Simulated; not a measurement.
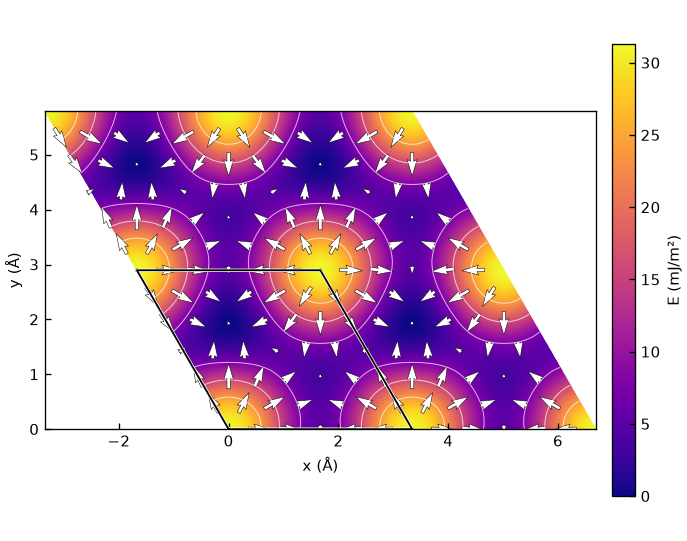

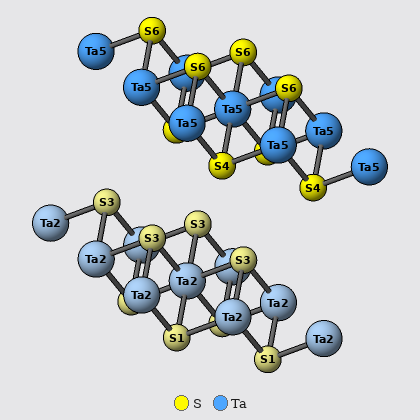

Energy landscape of a bilayer of two TaS₂ sheets (1T type) (6 atoms in the cell). 
- The upper layer of a bilayer is slid over the lower one; relaxed at each slide: nothing; the origin of the map has S4 above S3; the distance between the facing planes is held at 3.54 Å.
- Places are given modulo a cell vector. The map is drawn in real space over the plane of the slide.
- The grid has 6 × 6 points; 10 points were computed and 26 follow by symmetry.
- Energies: mJ/m², counted from the lowest grid point.
- At a held distance the lowest stacking need not be the one that binds best once the distance relaxes.
- All numbers below come from an electronic-structure code, DFT PBE+D3(BJ), scalar-relativistic, plane waves, PAW. Settings: cutoff 420 eV, k-mesh 12×12×1, gaussian smearing 0.1 eV, no spin polarisation.

The picture shows a smooth colour map with a few white contour lines, arrows along the force (downhill), their lengths compressed, the outline of one cell of the 2 × 2 shown. Between grid points the surface is interpolated. The second picture is the structure at the lowest point; the lower layer is drawn fainter.

Question: Summarise what can be read from the map.

Answer: The lowest grid point is at (2/6, 4/6) of the cell vectors. There is a further well near (4/6, 2/6) of the cell vectors (3.5 mJ/m² above the lowest at that grid point). The highest grid point, (0/6, 0/6) of the cell vectors, lies 31.3 mJ/m² above the lowest. On the interpolated surface the easiest way out of the lowest well to the well at (4/6, 2/6) of the cell vectors passes a barrier of about 5.1 mJ/m². Facing atoms of the upper layer at the lowest point: S above S of a deeper plane, the Ta behind them above Ta; at the highest: S above S, the Ta behind them above S.

Grid values (mJ/m²):

```tsv
second ↓, first →	0/6	1/6	2/6	3/6	4/6	5/6
5/6	24.8	14.2	3.8	3.8	14.2	24.8
4/6	11.5	3.8	0.0	3.8	11.5	15.5
3/6	4.8	3.8	3.8	4.8	6.1	6.1
2/6	11.5	14.2	11.5	6.1	3.5	6.1
1/6	24.8	24.8	15.5	6.1	6.1	15.5
0/6	31.3	24.8	11.5	4.8	11.5	24.8
```

Each point was launched as `dft run input.yaml --threads 1 --pin off --max-ram 3072MiB --backend cpu --events-out ev --progress --plain --runs-dir out`. Time for the 10 points that were run: 3.8 min on 1 thread of Arm Neoverse V2, on a shared host.
